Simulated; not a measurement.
Consider Ag$_{2}$O.

Space group P-3m1. The cell comes from a database of computed structures, not from a measurement.

```cif
data_structure
_symmetry_space_group_name_H-M 'P 1'
_symmetry_Int_Tables_number 1
_cell_length_a 3.2155
_cell_length_b 3.2155
_cell_length_c 4.9885
_cell_angle_alpha 90.000
_cell_angle_beta 90.000
_cell_angle_gamma 120.000
_cell_volume 44.67
loop_
_atom_site_label
_atom_site_type_symbol
_atom_site_fract_x
_atom_site_fract_y
_atom_site_fract_z
_atom_site_occupancy
Ag1 Ag 0.66667 0.33333 0.28738 1
Ag2 Ag 0.33333 0.66667 0.71262 1
O1 O 0.00000 0.00000 0.00000 1
```

Computed with DFT PBE, scalar-relativistic, plane waves, PAW.

Which states lie at the band edges, or at the Fermi level if it is a metal?

Answer. The calculation finds no gap at the Fermi level (semilocal functionals can close small gaps). The states at the Fermi level: O 2p (60 %) and Ag 4d (35 %) by Löwdin projection on a minimal orbital set; in space O about 50 % and Ag about 50 %.

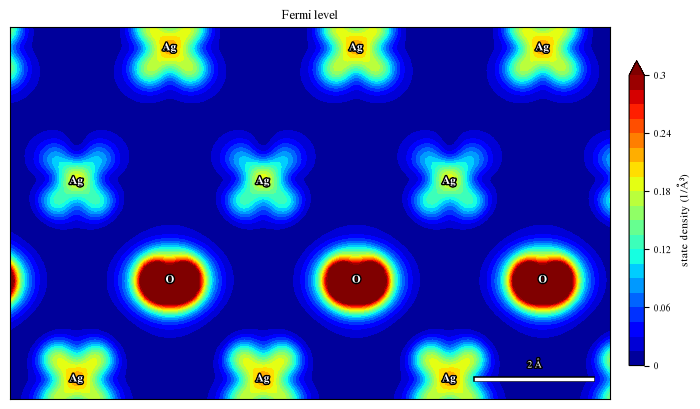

Computed densities of these states (window −0.25 to +0.25 eV about the Fermi level) on the (101) plane of the conventional cell.

Core electrons are frozen (PAW), so the fields are smoothed inside the atomic spheres.

Cost of the run: 3.9 s on 1 thread of Arm Neoverse V2, with other jobs on the host, peak memory 0.36 GiB.
